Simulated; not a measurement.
**A series of single points on Br**

System: Br (1 atom in the cell).
Method: Kohn-Sham DFT of a periodic cell, PBE, all-electron LAPW, scalar-relativistic, no spin polarisation.

The 7 runs differ only in the geometry, by an even scaling of the cell at fixed fractional positions. The structure derives from a Materials Project entry.

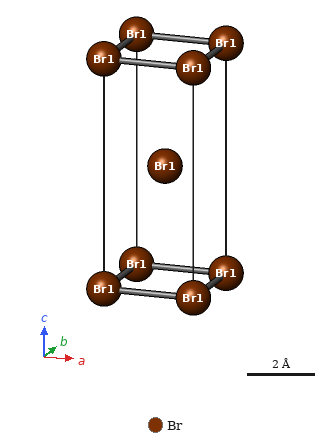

Figure 1. The structure of run 4 (ball-and-stick view of the cell 2 times as large as that of the calculation, set on its symmetry axes, seen slightly off an axis; atoms are numbered from 1 in the order of the input).

## Input of run 4
```yaml
crystal:
  lattice:
    - [-1.423491705, 1.423491705, 3.57751737]
    - [1.423491705, -1.423491705, 3.57751737]
    - [1.423491705, 1.423491705, -3.57751737]
  atoms:
    - { symbol: Br, position: [0.0, 0.0, 0.0] }
kpoints:
  mp_grid: { grid: [13, 13, 13] }
scf:
  occupations: { method: fermi_dirac, width: 0.05 }
hamiltonian:
  xc: pbe
  pseudopotentials: { kind: all_electron, lapw: { basis_error: 0.0005 } }
output:
  forces: true
  stress: true
  eigenvalues: true
```

Command:
```bash
dft run input.yaml --threads 1 --pin off --max-ram 2560MiB --backend cpu --events-out ev --progress --plain --runs-dir out
```

Lattice vectors (Å) and fractional positions of run 4:
```
  -1.423492    1.423492    3.577517
   1.423492   -1.423492    3.577517
   1.423492    1.423492   -3.577517
Br  0.000000  0.000000  0.000000
```

Run 6 differs from it as follows:
```diff
-    - [-1.423491705, 1.423491705, 3.57751737]
-    - [1.423491705, -1.423491705, 3.57751737]
-    - [1.423491705, 1.423491705, -3.57751737]
+    - [-1.4422240072, 1.4422240072, 3.6245953657]
+    - [1.4422240072, -1.4422240072, 3.6245953657]
+    - [1.4422240072, 1.4422240072, -3.6245953657]
```

## Results, with one run withheld

| run | volume per atom (Å³) | free energy per atom, from the lowest run given (meV) | pressure (GPa) |
| --- | --- | --- | --- |
| 1 | 27.257 | 33.78 | 4.23 |
| 2 | 27.837 | 20.42 | 3.18 |
| 3 | 28.417 | 10.64 | 2.25 |
| 4 | 28.997 | 4.05 | 1.42 |
| 5 | 29.577 | 0.28 | 0.68 |
| 6 | 30.157 | ? | ? |
| 7 | 30.737 | 0.00 | −0.55 |

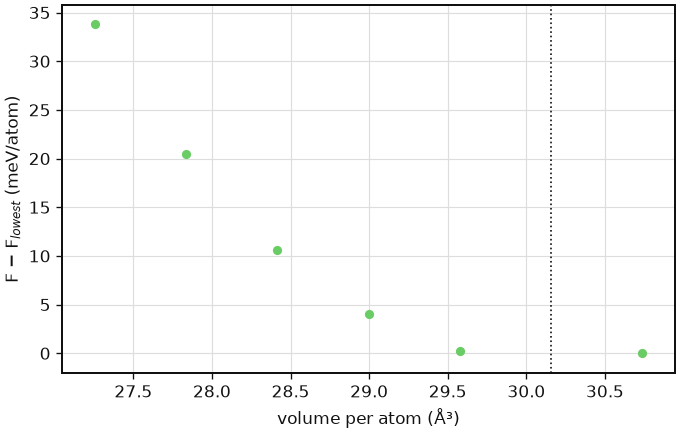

Figure 2. Free energy per atom of the runs given; the dotted line marks run 6.

What should run 6 give?

A cubic polynomial in V^(−2/3) (the Birch–Murnaghan form), fitted to the 6 runs given, misses them by under 0.01 meV per atom. With x = V^(−2/3) − 0.10652 Å⁻², it reads F = 6.3355 + 4389.4 x + 6.705e+05 x² + 3.5381e+06 x³ (meV per atom). At run 6 it gives −0.98 meV per atom, and the run itself gives −0.98. The slope of the fit gives a pressure −dF/dV of 0.03 GPa there, and the run prints 0.03 GPa. The fit has its minimum at 30.182 Å³ per atom, where V d²F/dV² gives 31.9 GPa. Cell shape and fractional positions are held, so this is the stiffness under even scaling; the relaxed bulk modulus wasn't computed and can be far lower in a crystal of layers, chains or molecules like this one.

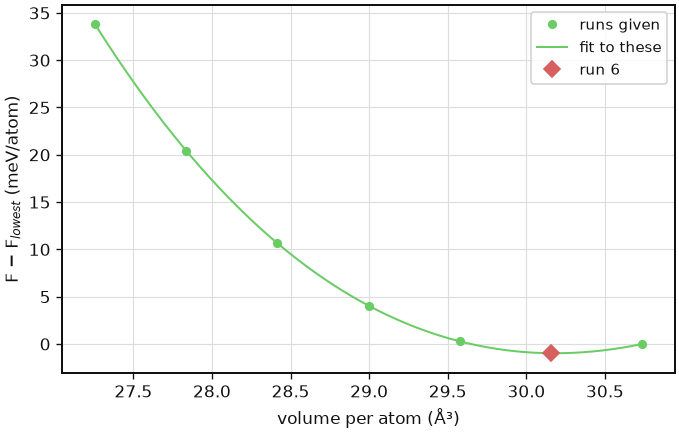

Figure 3. The fit and the withheld run.

## Output, shortened to warnings, some set-up lines, iterations and results (run 6)
```
Basis set: ecut = 194.99618562789462 eV, 205 PW (Γ), FFT grids on a1+a3, a2+a3, a3, exchange–correlation at level 2
Symmetry: 16 space group operations
k-points: 196 of 2197
Initial density: superposition of atomic densities (chi_scale 0.1, normalization cell)
[...]
SCF iter   1: F=—  HF=-70925.003865 eV  |F-HF|=—  |Δ(HF+E_count)|=         —  Δρ=1.07e-2  dr2=4.39e-2  ethr=1.77e-4  ⟨swp⟩=3.0  Hψ=21010  notcnv=0
SCF iter   2: F=—  HF=-70924.961928 eV  |F-HF|=—  |Δ(HF+E_count)|=   4.19e-2  Δρ=3.20e-3  dr2=3.81e-3  ethr=1.52e-5  ⟨swp⟩=2.0  Hψ=17468  notcnv=0
SCF iter   3: F=—  HF=-70924.960567 eV  |F-HF|=—  |Δ(HF+E_count)|=         —  Δρ=2.61e-4  dr2=1.08e-5  ethr=1.52e-5  ⟨swp⟩=3.0  Hψ=10279  notcnv=0
SCF iter   4: F=—  HF=-70924.960544 eV  |F-HF|=—  |Δ(HF+E_count)|=   2.38e-5  Δρ=7.40e-5  dr2=1.02e-6  ethr=4.31e-8  ⟨swp⟩=3.0  Hψ=9599  notcnv=0
SCF iter   5: F=—  HF=-70924.960537 eV  |F-HF|=—  |Δ(HF+E_count)|=   6.12e-6  Δρ=2.34e-5  dr2=8.31e-8  ethr=4.07e-9  ⟨swp⟩=3.0  Hψ=9503  notcnv=0
SCF iter   6: F=—  HF=-70924.960537 eV  |F-HF|=—  |Δ(HF+E_count)|=   4.74e-7  Δρ=7.68e-6  dr2=8.48e-9  ethr=3.32e-10  ⟨swp⟩=3.0  Hψ=9583  notcnv=0
SCF iter   7: F=-70924.960537 eV  HF=-70924.960537 eV  |F-HF|=9.52e-9  |Δ(HF+E_count)|=   1.47e-7  Δρ=1.35e-6  dr2=2.69e-10  ethr=3.39e-11  ⟨swp⟩=3.0  Hψ=9641  notcnv=0
SCF 1 converged in 7 iterations: F = -70924.960537 eV  dr2 = 2.69e-10
SCF converged after 7 iterations
Free energy (F): -70924.960537 eV
Harris-Foulkes:  -70924.960537 eV  (|F-HF|=9.52e-9)
Internal energy: -70924.955591 eV  (E = F + TS)
E sigma→0 (E₀):  -70924.958064 eV
Entropy (-TS):   -0.004946 eV (-4.946 meV/atom)
Fermi energy:    5.264869 eV
--- Per-component energies (eV) ---
  E_band       = -1990.752302
  E_kinetic    = 72707.077372
  E_xc         = -2510.080964
  E_electrostatic = -141121.951999  (all electrons and nuclei)
  E_smearing   = -0.004946  (= −TS)
  E_closure    = 0.000000  (closes the sum)
  E_atoms      = -70923.527919  (free atoms, spherical and without spin; not in F)
  Σ components = -70924.960537   (vs F -70924.960537, Δ=0.00e0)
  Basis errors (estimates in eV, not in F): energy 2.7e-4 per atom: plane waves 2.5e-4 (1.3e-4 summed), levels above the bands 8.2e-114, relativity 4.9e-9, radial functions 2.3e-5, core shells 2.6e-9; eigenvalues (radial functions only) 2.3e-5; not estimated: angular momenta, meshes, grids; target …
--- Forces (eV/Å), atoms counted from 1 ---
  atom   1  Br     0.00000000     0.00000000     0.00000000
  max |Σ_I F_I| component: 7.89e-31 eV/Å
--- Stress (GPa, compression-positive) ---
       -0.656775       0.000000       0.000000
        0.000000      -0.656775       0.000000
        0.000000       0.000000       1.397870
  P = ⅓ Tr σ = 0.0281 GPa (0.281 kbar)
```

Notes: The cell holds an odd number of electrons but the run has no spin polarisation.

Timing: 7 timed runs behind this (PBE single point) needed 15 to 16 s of wall time each (median 16 s), on one thread of Arm Neoverse V1. The hosts were shared with other jobs. The program was a development build.
